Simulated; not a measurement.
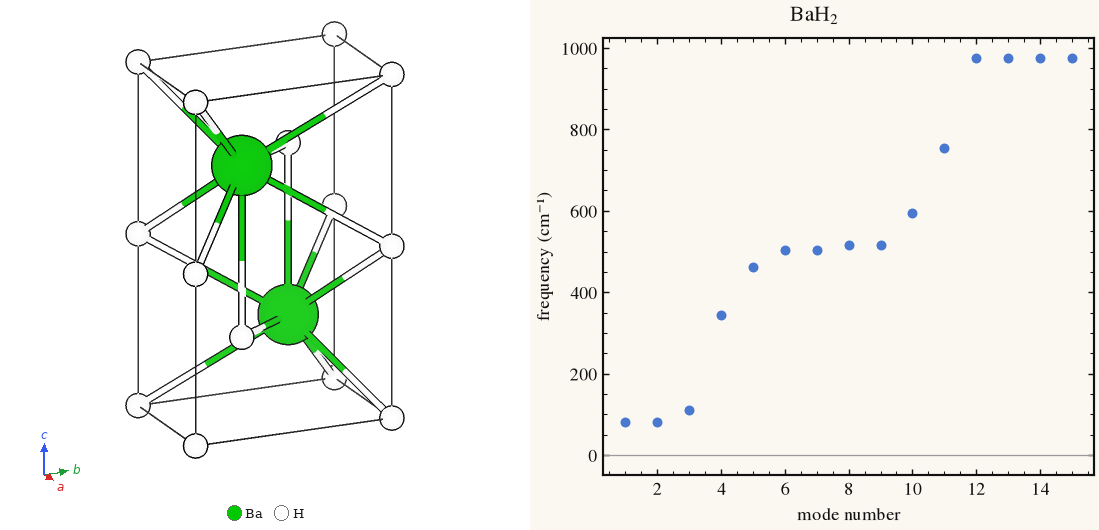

Zone-centre optical phonon frequencies (the three acoustic modes are left out) for BaH₂, space group P6_3/mmc (No. 194). The conventional cell is drawn beside the plot.

No frequency is imaginary, so the structure is stable to these displacements (zone-boundary modes weren't tested here). The highest mode lies at 976.5 cm⁻¹ (without the field of polar modes). The optical modes lie at 81.4 (×2), 111.4, 345.2, 461.9, 504.5 (×2), 516.5 (×2), 595.4, 754.8, 976.5 (×4) cm⁻¹.

Calculation: harmonic phonon frequencies at the zone centre with atoms at rest in the given cell, without the long-range term of polar modes, the three translations left out, imaginary frequencies are negative; plane waves with PAW datasets, Γ-centred k mesh. Level: LDA, no spin polarisation.

wave cutoff 420 eV; k mesh 6×6×6; occupations fixed; pressure 0 GPa; phonon method linear response.

The given structure:
```yaml
crystal:
  lattice:
    - [4.34754, 0.00000, 0.00000]
    - [-2.17377, 3.76508, 0.00000]
    - [0.00000, 0.00000, 5.68013]
  atoms:
    - { symbol: Ba, position: [0.66667, 0.33333, 0.75000] }
    - { symbol: Ba, position: [0.33333, 0.66667, 0.25000] }
    - { symbol: H, position: [0.33333, 0.66667, 0.75000] }
    - { symbol: H, position: [0.66667, 0.33333, 0.25000] }
    - { symbol: H, position: [0.00000, 0.00000, 0.50000] }
    - { symbol: H, position: [0.00000, 0.00000, 0.00000] }
```

Keep in mind: response not fully shown to be converged on the k mesh.

The LDA phonon run behind this needed 17 min (wall time) on 2 threads of Intel Xeon at 2.5 GHz (Skylake/Cascade Lake), with a peak memory of 1.9 GiB. Command: `dft run input.yaml --threads 2 --pin off --max-ram 6144MiB --backend cpu --events-out ev --progress --plain --runs-dir out`. The host was shared with other jobs. The program was a development build.
